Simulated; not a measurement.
# Calculations on TlBiS2 and related structures

**1. Relaxation**

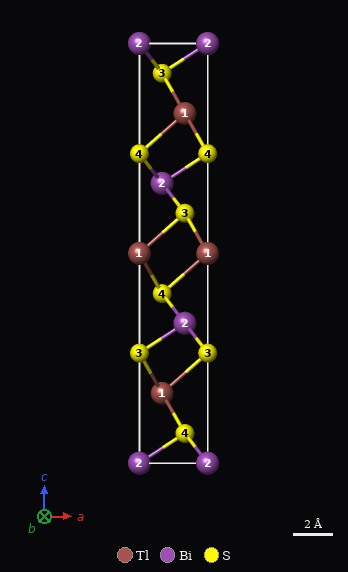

Crystalline TlBiS$_{2}$ (set up in R-3m), before the relaxation. Style: ball-and-stick. Shown: the conventional cell (3 times the calculation's cell), along the b axis. Lengths and directions refer to the drawn axes.

Level of theory: DFT PBE, scalar-relativistic, plane waves, PAW.

Input file:
```yaml
crystal:
  lattice:
    - [2.0520489479, 1.1847510124, 7.29067]
    - [-2.0520489479, 1.1847510124, 7.29067]
    - [0.0, -2.3695020249, 7.29067]
  atoms:
    - { symbol: Tl, position: [0.5, 0.5, 0.5] }
    - { symbol: Bi, position: [0.0, 0.0, 0.0] }
    - { symbol: S, position: [0.2624, 0.2624, 0.2624] }
    - { symbol: S, position: [0.7376, 0.7376, 0.7376] }
basis:
  ecutwfc: 420
kpoints:
  mp_grid: { grid: [12, 12, 12] }
hamiltonian:
  xc: pbe
scf:
  occupations: { method: gaussian, width: 0.02 }
output:
  forces: true
  stress: true
  eigenvalues: true
relax:
  adjacent_minimum: "off"
  f_tol: 0.005
  max_steps: 80
  cell: { stress_tol: 0.05 }
```

Command:
```bash
dft run input.yaml --threads 4 --pin off --max-ram 9216MiB --backend cpu --events-out ev --progress --plain --runs-dir out
```

Predict the outcome.

Over 4 accepted moves (5 points after the start) the energy falls by 8.5 meV per atom. Largest force component: 0.11 eV/Å at the start, under 0.0001 eV/Å at the end. The pressure goes from 2.34 to 0.01 GPa. The SCF was repeated once at an unchanged geometry on a basis and grid sized afresh for the cell, which shifted the energy by 0.2 meV per atom at most. The largest moves relative to the cell, 0.017 Å, are those of S3 and S4. S4 goes along −c. Bi and Tl stay in place. The volume changes by +4.8 %, with a = b 4.104 → 4.157 Å (+1.3 %), c 21.872 → 22.341 Å (+2.1 %). Near-neighbour distances that change, for instance: Tl1–S3 3.162 → 3.226 Å, Bi2–S3 2.832 → 2.866 Å. The space group stays R-3m (No. 166).

After the run, drawn alike:

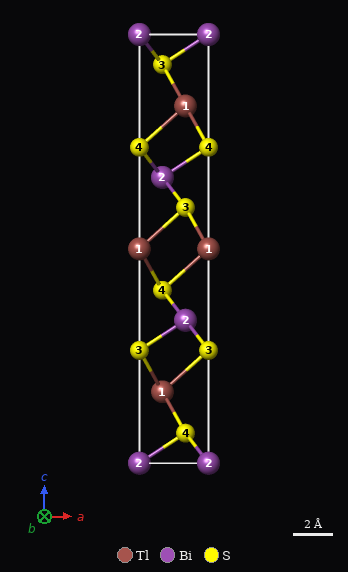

**2. Relaxation**

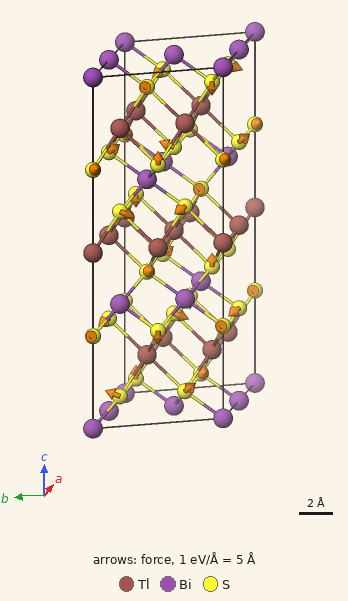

Starting geometry of a defect cell of composition Tl4Bi3S8 (cell charge −3) with the computed forces as orange arrows. The picture is a ball-and-stick view of the conventional cell (3 times the calculation's cell), seen from a free direction. Lengths and directions refer to the drawn axes.

Case: Bi vacancy, atoms relaxed.

Computed with DFT PBE, scalar-relativistic, plane waves, PAW. (plane-wave cutoff 420 eV; k-point mesh 6 × 6 × 4; occupations gaussian; smearing width 0.05 eV; no spin polarisation; atoms relaxed in a fixed cell; force threshold 0.02 eV/Å; at most 50 steps)

### Is this structure relaxed? If not, where do the atoms go?

It isn't relaxed: the largest force vector, on S atoms, is 0.20 eV/Å. The atoms end up moving mostly along the starting forces (cosine between the two patterns 0.99). After 2 accepted moves (3 points after the start) the energy has fallen by 43.3 meV per cell of the calculation. The largest force component goes from 0.19 to 0.016 eV/Å. 1 step only repeated the SCF at the same geometry. The largest moves, 0.057 Å, are those of S atoms. Bi and Tl stay in place. The lattice vectors keep their values. Near-neighbour distances that change, for instance: S–Tl 3.226 → 3.173 Å, S–Tl 3.226 → 3.201 Å, Bi–S 2.866 → 2.887 Å, Bi–S 2.866 → 2.855 Å. Among the angles between lasting bonds that change: S–Bi–S 93.0° → 90.7°, S–Bi–S 87.0° → 89.3°. Cost: 110 s on 4 threads of Arm Neoverse V1, on a shared host, peak memory 2 GiB.

Limits of the set-up: the periodic images lie only 8.3 Å apart, so the values are limited by the cell's size; the cell is charged, on a uniform background, and energies carry no finite-size correction.

**3. Vacancy jump**

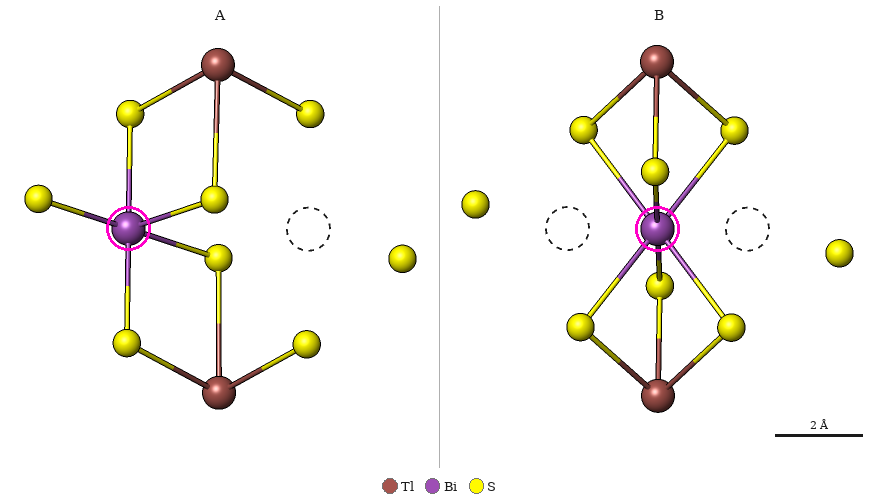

A vacancy jump of bismuth in TlBiS2 (R-3m phase), in a cell of charge −3 (on a uniform background) with 15 atoms, whose images lie 8.3 Å apart. One frame is the relaxed vacancy; in the other the neighbouring Bi atom (ringed) was set half-way along its jump of 4.16 Å and all atoms were relaxed in the symmetry of that start. Dashed circles mark empty sites. The picture is a ball-and-stick view of the slice 3.8 Å thick through the jump, out to 4.9 Å from its middle, seen across the jump.

The calculation used DFT PBE, scalar-relativistic, plane waves, PAW. (plane-wave cutoff 420 eV; k-point mesh 6 × 6 × 4; occupations gaussian; smearing width 0.05 eV; no spin polarisation; atoms relaxed in a fixed cell; force threshold 0.02 eV/Å).

What does the half-way point cost?

Frame B is the half-way start after relaxation. It lies 1.19 eV above the relaxed vacancy. The atom stays half-way, on the straight line. The symmetry of the start was kept and can hold it there, so for a path with one hump at the middle this is the barrier or an upper bound to it. There it has 6 S as nearest neighbours, the closest at 2.68 Å. The gap on the mesh is 0.00 eV with the relaxed vacancy and 0.38 eV half-way.

Limits of the set-up: the periodic images lie only 8.3 Å apart, so the values are limited by the cell's size; the cell is charged, on a uniform background, and energies carry no finite-size correction.
